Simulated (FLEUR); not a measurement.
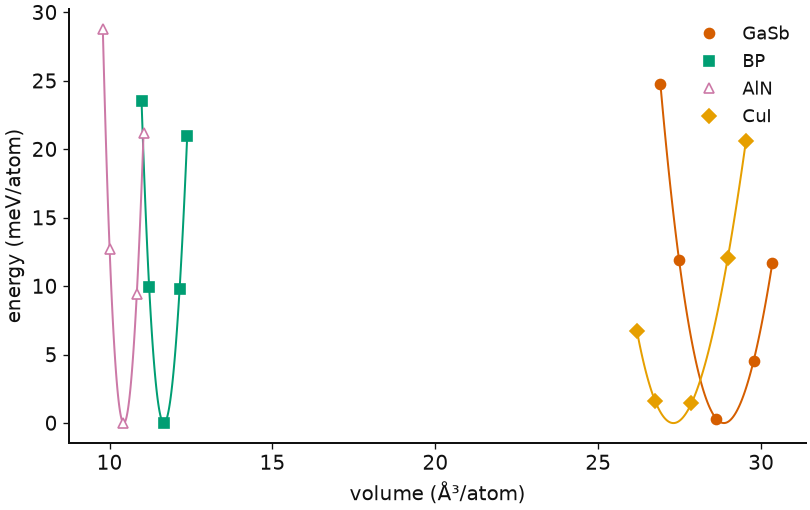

The plot gives the computed energy against volume, with one curve for each compound, for AlN, BP, CuI and GaSb (all in space group F-43m (No. 216)).

Method: all-electron LAPW DFT, no spin polarisation; energies at scaled volumes of the given cell, shape and fractions fixed, counted from the fit's minimum, third-order Birch-Murnaghan fit (FLEUR MaX-R8.1 (later development tree)). Level: r2SCAN.

occupations Fermi–Dirac; smearing width 0.05 eV; potentials all electron.

Settings that differ: GaSb: k mesh 8×8×8; BP: k mesh 10×10×10; AlN: k mesh 10×10×10; CuI: k mesh 8×8×8.

> Order the curves by fitted equilibrium volume, smallest first.

AlN 10.436, BP 11.669, CuI 27.305, GaSb 28.855 Å³/atom.

> Order the curves by fitted bulk modulus, smallest first.

CuI 43.0, GaSb 53.4, BP 169.2, AlN 210.3 GPa.
